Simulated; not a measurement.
**BaAl15O24 (charge −1): geometry relaxation (part 3 of 3)**

The same run, continued: BaAl15O24 (defect cell, 40 atoms in the cell, total charge −1); DFT PBEsol, scalar-relativistic, plane waves, PAW, no spin polarisation; cutoff 420 eV, 2×2×2 k-mesh, Gaussian smearing of 0.02 eV. The structure derives from a Materials Project entry. It belongs to a series of runs on one base structure; here: Ba_Al, charge -1, atoms relaxed at the host's cell.

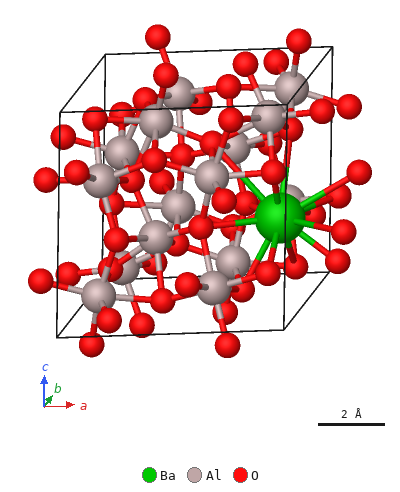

The geometry at step 3 of the log (ball-and-stick view of the cell of the calculation, seen slightly off an axis; bonded neighbours outside the cell are drawn too).

Trajectory as extended XYZ (Å, eV, eV/Å), 5 frames, from step=1 to step=5
```
40
Lattice="4.7739 2.7562 -4.3383 0.0000 -5.5124 -4.3383 -4.7739 2.7562 -4.3383" Properties=species:S:1:pos:R:3:forces:R:3 step=1 energy=-27235.16346
Ba    2.3869    1.3781   -7.3604    0.0000   0.0000  -0.1754
Al   -2.3956    1.4035   -6.7679   -0.3151   0.3399  -0.2642
Al    0.0263   -2.7614   -6.7679    0.4519   0.1029  -0.2642
Al   -0.0176   -0.0202  -11.1062   -0.1368  -0.4428  -0.2642
Al    2.3869    1.3781   -4.2221    0.0000   0.0000   0.6462
Al   -2.3865    1.4892   -4.1159   -0.5018  -0.6170   0.4311
Al    0.0960   -2.8121   -4.1159   -0.2834   0.7431   0.4311
Al   -0.0964   -0.0552   -8.4542    0.7852  -0.1261   0.4311
Al   -2.3869   -1.3781   -8.9050    0.0000   0.0000  -0.0023
Al    2.3564   -1.4501   -8.9391   -0.4305  -0.0758   0.6320
Al   -0.0471    2.8186   -8.9391    0.1496   0.4107   0.6320
Al    0.0776    0.0096   -4.6008    0.2809  -0.3349   0.6320
Al   -2.3869   -1.3781   -6.2678    0.0000   0.0000   0.1128
Al    2.3922   -1.4407   -6.2366   -0.4039   0.3381  -0.6160
Al   -0.0569    2.7829   -6.2366    0.4948   0.1808  -0.6160
Al    0.0516    0.0359   -1.8983   -0.0909  -0.5189  -0.6160
O    -1.4608   -0.0215   -9.7362   -0.0165  -0.0391   0.1561
O    -1.4916   -2.7369   -5.3301    0.0497  -0.0363  -0.2881
O    -3.8133    1.4114   -5.4461    0.1740   0.0763  -0.0485
O     0.8365    1.4497   -5.3342   -0.3082  -0.0222   0.1897
O     1.6844   -2.7647   -7.5642    0.0083  -0.5933  -0.0764
O    -3.1482   -2.5736   -7.5807    0.1008   0.2514  -0.0144
O    -0.2138   -1.2548   -3.2672    0.2483  -0.3968  -0.3267
O    -0.6885    1.4602   -7.5290   -0.2200  -0.2002   0.0315
O    -1.6752    2.6540   -5.3979   -0.0256   0.0339   0.1561
O     3.2242    2.6850   -5.3342    0.1349   0.2780   0.1897
O     0.7625    1.2821   -9.6684   -0.0563  -0.0249  -0.2881
O     0.7420   -1.5376   -5.4461   -0.0209  -0.1889  -0.0485
O     0.7491   -4.0105   -5.3979    0.0421   0.0052   0.1561
O     0.6843   -1.2519   -9.7844   -0.1531   0.1125  -0.0485
O     3.1001   -0.0004   -5.3342    0.1733  -0.2558   0.1897
O    -1.6578    0.0767   -5.3301    0.0065   0.0612  -0.2881
O    -0.8496    4.0579   -7.5642   -0.5180   0.2894  -0.0764
O    -0.7781    1.2443   -3.1907   -0.0634   0.2906   0.0315
O    -3.0417   -0.1211   -7.5807    0.1673  -0.2130  -0.0144
O     1.4071   -0.5655   -7.6054   -0.4678  -0.0166  -0.3267
O     1.5521    0.0849   -3.2260    0.5097   0.3039  -0.0764
O     1.1936    3.1984   -7.6054    0.2195   0.4134  -0.3267
O     3.8536   -1.3264   -7.5290    0.2834  -0.0904   0.0315
O    -0.9710   -1.4396   -7.5807   -0.2681  -0.0384  -0.0144
40
Lattice="4.7739 2.7562 -4.3383 0.0000 -5.5124 -4.3383 -4.7739 2.7562 -4.3383" Properties=species:S:1:pos:R:3:forces:R:3 step=2 energy=-27235.28038
Ba    2.3869    1.3781   -7.3763    0.0000   0.0000   0.2206
Al   -2.3997    1.4078   -6.7740   -0.1583   0.2041  -0.1418
Al    0.0322   -2.7600   -6.7740    0.2559   0.0351  -0.1418
Al   -0.0194   -0.0260  -11.1123   -0.0976  -0.2392  -0.1418
Al    2.3869    1.3781   -4.2170    0.0000   0.0000   0.3438
Al   -2.3866    1.4860   -4.1152   -0.2573  -0.2703   0.2190
Al    0.0933   -2.8104   -4.1152   -0.1054   0.3579   0.2190
Al   -0.0936   -0.0537   -8.4535    0.3627  -0.0877   0.2190
Al   -2.3869   -1.3781   -8.9101    0.0000   0.0000  -0.0100
Al    2.3466   -1.4516   -8.9247   -0.2254  -0.1419   0.3008
Al   -0.0435    2.8279   -8.9247   -0.0102   0.2661   0.3008
Al    0.0839    0.0018   -4.5864    0.2355  -0.1243   0.3008
Al   -2.3869   -1.3781   -6.2674    0.0000   0.0000  -0.0275
Al    2.3867   -1.4359   -6.2464   -0.1623   0.1821  -0.2717
Al   -0.0500    2.7853   -6.2464    0.2388   0.0495  -0.2717
Al    0.0502    0.0287   -1.9081   -0.0766  -0.2315  -0.2717
O    -1.4624   -0.0160   -9.7361   -0.0144  -0.0696   0.1079
O    -1.4932   -2.7477   -5.3410   -0.0232   0.0976  -0.0710
O    -3.8092    1.4134   -5.4474    0.0962   0.0243  -0.0300
O     0.8249    1.4526   -5.3181   -0.0349  -0.0125  -0.0786
O     1.6872   -2.7789   -7.5593   -0.0188  -0.1383  -0.0629
O    -3.1467   -2.5696   -7.5841    0.0125   0.1165   0.0116
O    -0.2074   -1.2668   -3.2672    0.1524  -0.1244  -0.1847
O    -0.6930    1.4563   -7.5285    0.0068  -0.0406   0.0257
O    -1.6696    2.6526   -5.3979   -0.0531   0.0472   0.1079
O     3.2324    2.6936   -5.3181    0.0066   0.0365  -0.0786
O     0.7540    1.2889   -9.6793    0.0961  -0.0287  -0.0710
O     0.7417   -1.5421   -5.4474   -0.0271  -0.0955  -0.0300
O     0.7451   -4.0146   -5.3979    0.0674   0.0223   0.1079
O     0.6806   -1.2494   -9.7857   -0.0692   0.0712  -0.0300
O     3.1034   -0.0119   -5.3181    0.0283  -0.0240  -0.0786
O    -1.6477    0.0807   -5.3410   -0.0729  -0.0688  -0.0710
O    -0.8633    4.0626   -7.5593   -0.1104   0.0854  -0.0629
O    -0.7792    1.2501   -3.1902   -0.0386   0.0144   0.0257
O    -3.0389   -0.1243   -7.5841    0.0947  -0.0690   0.0116
O     1.3936   -0.5651   -7.6055   -0.1839  -0.0698  -0.1847
O     1.5630    0.0944   -3.2210    0.1292   0.0529  -0.0629
O     1.2008    3.2100   -7.6055    0.0315   0.1942  -0.1847
O     3.8591   -1.3283   -7.5285    0.0318   0.0262   0.0257
O    -0.9752   -1.4403   -7.5841   -0.1071  -0.0475   0.0116
40
Lattice="4.7739 2.7562 -4.3383 0.0000 -5.5124 -4.3383 -4.7739 2.7562 -4.3383" Properties=species:S:1:pos:R:3:forces:R:3 step=3 energy=-27235.31186
Ba    2.3869    1.3781   -7.3502    0.0000   0.0000  -0.1971
Al   -2.4007    1.4145   -6.7793   -0.0178   0.0141   0.0089
Al    0.0384   -2.7624   -6.7793    0.0211   0.0084   0.0089
Al   -0.0246   -0.0301  -11.1176   -0.0033  -0.0224   0.0089
Al    2.3869    1.3781   -4.2146    0.0000   0.0000   0.1847
Al   -2.3906    1.4818   -4.1117   -0.0268  -0.0660   0.0022
Al    0.0916   -2.8049   -4.1117   -0.0438   0.0562   0.0022
Al   -0.0880   -0.0550   -8.4500    0.0705   0.0098   0.0022
Al   -2.3869   -1.3781   -8.9107    0.0000   0.0000  -0.0025
Al    2.3368   -1.4572   -8.9169   -0.0248   0.0000   0.0480
Al   -0.0434    2.8392   -8.9169    0.0124   0.0214   0.0480
Al    0.0936   -0.0039   -4.5786    0.0124  -0.0215   0.0480
Al   -2.3869   -1.3781   -6.2688    0.0000   0.0000   0.0598
Al    2.3820   -1.4315   -6.2556    0.0156   0.0082  -0.0080
Al   -0.0438    2.7872   -6.2556   -0.0007  -0.0176  -0.0080
Al    0.0487    0.0225   -1.9173   -0.0149   0.0094  -0.0080
O    -1.4638   -0.0132   -9.7322   -0.0200  -0.0205  -0.0107
O    -1.4975   -2.7485   -5.3428   -0.0206   0.0461   0.0517
O    -3.8049    1.4157   -5.4503   -0.0054   0.0210  -0.0138
O     0.8238    1.4506   -5.3197    0.0022  -0.0086   0.0093
O     1.6876   -2.7870   -7.5601    0.0004   0.0441  -0.0761
O    -3.1493   -2.5659   -7.5852   -0.0261   0.0128   0.0032
O    -0.2008   -1.2719   -3.2694    0.0112   0.0422  -0.0577
O    -0.6899    1.4556   -7.5278    0.0291   0.0683   0.0280
O    -1.6665    2.6524   -5.3939   -0.0078   0.0276  -0.0107
O     3.2313    2.6955   -5.3197   -0.0085   0.0024   0.0093
O     0.7554    1.2931   -9.6811    0.0502  -0.0053   0.0517
O     0.7416   -1.5470   -5.4503    0.0209  -0.0058  -0.0138
O     0.7434   -4.0173   -5.3939    0.0278  -0.0071  -0.0107
O     0.6764   -1.2468   -9.7886   -0.0155  -0.0152  -0.0138
O     3.1057   -0.0119   -5.3197    0.0064   0.0062   0.0093
O    -1.6448    0.0773   -5.3428   -0.0297  -0.0409   0.0517
O    -0.8705    4.0663   -7.5601    0.0380  -0.0224  -0.0761
O    -0.7814    1.2477   -3.1895    0.0446  -0.0594   0.0280
O    -3.0345   -0.1240   -7.5852    0.0242   0.0162   0.0032
O     1.3858   -0.5682   -7.6077    0.0309  -0.0308  -0.0577
O     1.5698    0.0988   -3.2218   -0.0384  -0.0217  -0.0761
O     1.2019    3.2182   -7.6077   -0.0422  -0.0114  -0.0577
O     3.8582   -1.3252   -7.5278   -0.0737  -0.0089   0.0280
O    -0.9771   -1.4444   -7.5852    0.0020  -0.0290   0.0032
40
Lattice="4.7739 2.7562 -4.3383 0.0000 -5.5124 -4.3383 -4.7739 2.7562 -4.3383" Properties=species:S:1:pos:R:3:forces:R:3 step=4 energy=-27235.31617
Ba    2.3869    1.3781   -7.3668    0.0000   0.0000   0.0554
Al   -2.4009    1.4159   -6.7787   -0.0007   0.0064   0.0039
Al    0.0397   -2.7630   -6.7787    0.0059  -0.0026   0.0039
Al   -0.0258   -0.0310  -11.1170   -0.0052  -0.0038   0.0039
Al    2.3869    1.3781   -4.2108    0.0000   0.0000   0.0313
Al   -2.3921    1.4799   -4.1109    0.0187   0.0040  -0.0114
Al    0.0908   -2.8027   -4.1109   -0.0059  -0.0182  -0.0114
Al   -0.0856   -0.0554   -8.4492   -0.0128   0.0142  -0.0114
Al   -2.3869   -1.3781   -8.9091    0.0000   0.0000   0.0126
Al    2.3351   -1.4582   -8.9161    0.0140  -0.0453  -0.0068
Al   -0.0434    2.8411   -8.9161   -0.0463   0.0105  -0.0068
Al    0.0952   -0.0048   -4.5779    0.0322   0.0348  -0.0068
Al   -2.3869   -1.3781   -6.2653    0.0000   0.0000  -0.0141
Al    2.3821   -1.4308   -6.2567    0.0393   0.0402   0.0343
Al   -0.0432    2.7867   -6.2567    0.0151  -0.0541   0.0343
Al    0.0480    0.0222   -1.9184   -0.0544   0.0139   0.0343
O    -1.4643   -0.0138   -9.7313    0.0000  -0.0044  -0.0196
O    -1.4988   -2.7460   -5.3384    0.0038   0.0064   0.0172
O    -3.8053    1.4170   -5.4512    0.0044   0.0109  -0.0172
O     0.8254    1.4495   -5.3206   -0.0106  -0.0071  -0.0192
O     1.6870   -2.7856   -7.5625   -0.0036   0.0088  -0.0314
O    -3.1506   -2.5655   -7.5835   -0.0095   0.0001   0.0020
O    -0.1998   -1.2702   -3.2722   -0.0092   0.0093   0.0035
O    -0.6878    1.4581   -7.5263   -0.0083   0.0184   0.0162
O    -1.6668    2.6531   -5.3930   -0.0038   0.0022  -0.0196
O     3.2295    2.6947   -5.3206   -0.0009   0.0127  -0.0192
O     0.7583    1.2929   -9.6766    0.0037  -0.0065   0.0172
O     0.7429   -1.5473   -5.4512    0.0072  -0.0093  -0.0172
O     0.7441   -4.0174   -5.3930    0.0038   0.0022  -0.0196
O     0.6755   -1.2478   -9.7895   -0.0117  -0.0016  -0.0172
O     3.1059   -0.0099   -5.3206    0.0114  -0.0056  -0.0192
O    -1.6464    0.0750   -5.3384   -0.0075   0.0001   0.0172
O    -0.8690    4.0661   -7.5625    0.0094  -0.0013  -0.0314
O    -0.7803    1.2447   -3.1880    0.0201  -0.0020   0.0162
O    -3.0334   -0.1230   -7.5835    0.0048   0.0082   0.0020
O     1.3868   -0.5700   -7.6105    0.0126   0.0033   0.0035
O     1.5689    0.0976   -3.2243   -0.0059  -0.0075  -0.0314
O     1.1999    3.2183   -7.6105   -0.0034  -0.0126   0.0035
O     3.8550   -1.3247   -7.5263   -0.0117  -0.0164   0.0162
O    -0.9768   -1.4458   -7.5835    0.0047  -0.0083   0.0020
40
Lattice="4.7739 2.7562 -4.3383 0.0000 -5.5124 -4.3383 -4.7739 2.7562 -4.3383" Properties=species:S:1:pos:R:3:forces:R:3 step=5 energy=-27235.31742
Ba    2.3869    1.3781   -7.3643    0.0000   0.0000  -0.0032
Al   -2.4029    1.4170   -6.7787   -0.0021   0.0049  -0.0006
Al    0.0416   -2.7618   -6.7787    0.0053  -0.0006  -0.0006
Al   -0.0257   -0.0332  -11.1170   -0.0032  -0.0043  -0.0006
Al    2.3869    1.3781   -4.2112    0.0000   0.0000   0.0144
Al   -2.3909    1.4795   -4.1111    0.0080  -0.0023  -0.0017
Al    0.0898   -2.8034   -4.1111   -0.0060  -0.0057  -0.0017
Al   -0.0858   -0.0542   -8.4493   -0.0020   0.0081  -0.0017
Al   -2.3869   -1.3781   -8.9081    0.0000   0.0000   0.0104
Al    2.3341   -1.4597   -8.9151   -0.0013  -0.0106  -0.0024
Al   -0.0442    2.8427   -8.9151   -0.0086   0.0064  -0.0024
Al    0.0971   -0.0050   -4.5769    0.0099   0.0042  -0.0024
Al   -2.3869   -1.3781   -6.2635    0.0000   0.0000  -0.0077
Al    2.3849   -1.4281   -6.2552    0.0128   0.0052   0.0063
Al   -0.0423    2.7829   -6.2552   -0.0019  -0.0137   0.0063
Al    0.0443    0.0233   -1.9169   -0.0109   0.0085   0.0063
O    -1.4643   -0.0149   -9.7326   -0.0043   0.0010  -0.0057
O    -1.4986   -2.7458   -5.3349    0.0016   0.0081  -0.0064
O    -3.8061    1.4186   -5.4521    0.0104   0.0007   0.0038
O     0.8253    1.4471   -5.3225   -0.0019   0.0028  -0.0016
O     1.6857   -2.7850   -7.5674    0.0047   0.0043   0.0009
O    -3.1507   -2.5656   -7.5829    0.0005   0.0008   0.0023
O    -0.2003   -1.2702   -3.2720    0.0009   0.0021  -0.0009
O    -0.6897    1.4593   -7.5252   -0.0010  -0.0046   0.0014
O    -1.6677    2.6536   -5.3944    0.0030   0.0032  -0.0057
O     3.2275    2.6960   -5.3225    0.0034   0.0002  -0.0016
O     0.7583    1.2926   -9.6732    0.0062  -0.0054  -0.0064
O     0.7447   -1.5475   -5.4521   -0.0045  -0.0094   0.0038
O     0.7450   -4.0169   -5.3944    0.0013  -0.0042  -0.0057
O     0.6745   -1.2493   -9.7904   -0.0058   0.0086   0.0038
O     3.1080   -0.0088   -5.3225   -0.0015  -0.0030  -0.0016
O    -1.6466    0.0751   -5.3349   -0.0078  -0.0027  -0.0064
O    -0.8678    4.0669   -7.5674    0.0014  -0.0062   0.0009
O    -0.7783    1.2458   -3.1869   -0.0035   0.0032   0.0014
O    -3.0335   -0.1229   -7.5829    0.0004  -0.0009   0.0023
O     1.3870   -0.5696   -7.6103    0.0013  -0.0018  -0.0009
O     1.5690    0.0962   -3.2291   -0.0061   0.0019   0.0009
O     1.2002    3.2179   -7.6103   -0.0022  -0.0003  -0.0009
O     3.8549   -1.3269   -7.5252    0.0045   0.0014   0.0014
O    -0.9767   -1.4457   -7.5829   -0.0010   0.0001   0.0023
```

Key numbers

```tsv
quantity	value
outcome	converged
electrons treated	200
free energy	−27235.3174 eV
Fermi energy	12.591 eV
gap on the k-point mesh	5.77 eV
final volume	342.49 Å³
largest force (length of the vector) at the end	0.015 eV/Å
hardware	8 threads of Intel Xeon @ 2.50GHz (Skylake/Cascade Lake), 189 GiB of memory available, shared host
wall time	27 s (CPU time 2.5 min)
peak memory	0.86 GiB
```

Remarks

The cell is charged and computed with a neutralising background, so its energy and pressure depend on the cell and aren't those of a real crystal.
